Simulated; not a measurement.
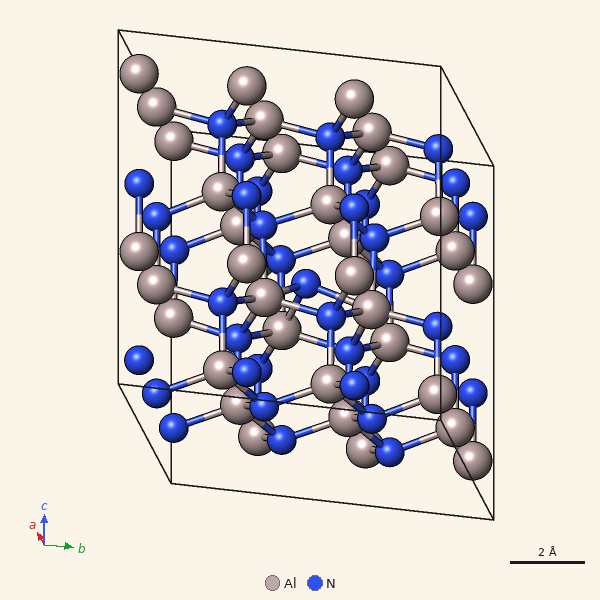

The figure gives a ball-and-stick picture of the atoms, viewed from a general direction. The frame is the supercell; atoms at its boundary are shown with their periodic copies. The host is AlN, in a cell of 72 sites, and the cell is neutral.

Q: How does this supercell depart from the perfect host?

A: An interstitial nitrogen atom. It is bonded to three Al in a trigonal pyramidal arrangement at about 2.0 Å.

Method used: DFT PBE, scalar-relativistic, plane waves, PAW. It ran with wavefunction cutoff 420 eV, a 1×1×1 sampling of the Brillouin zone, Gaussian smearing of 0.01 eV, collinear spins.

Q: Does the cell have a net magnetic moment?

A: Yes, a net moment of 3.0 μB per cell in this solution.

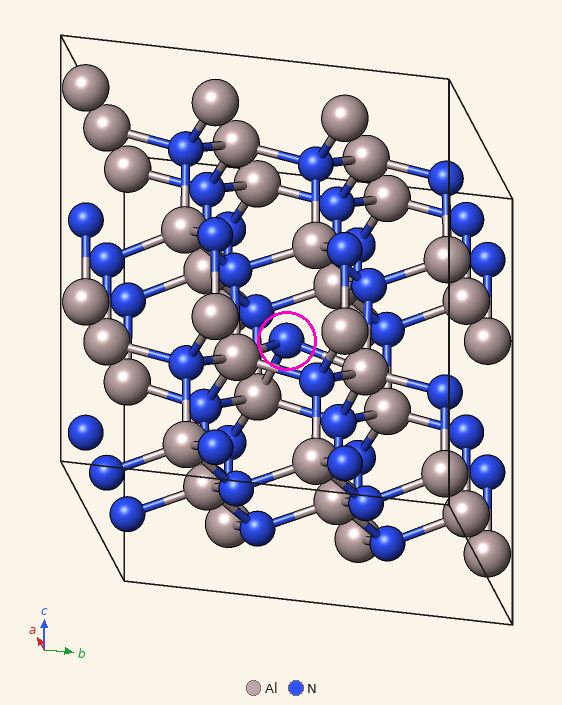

The same cell with a ring at the defect's site.

The atoms were relaxed in the host's cell with the program, DFT PBE, scalar-relativistic, plane waves, PAW.

Timing: the PBE relaxation behind this (73 atoms in its input) took 48 s of wall time on 4 threads of Arm Neoverse V2, with a peak memory of 1.2 GiB. The machine was shared, and the program was a development build.
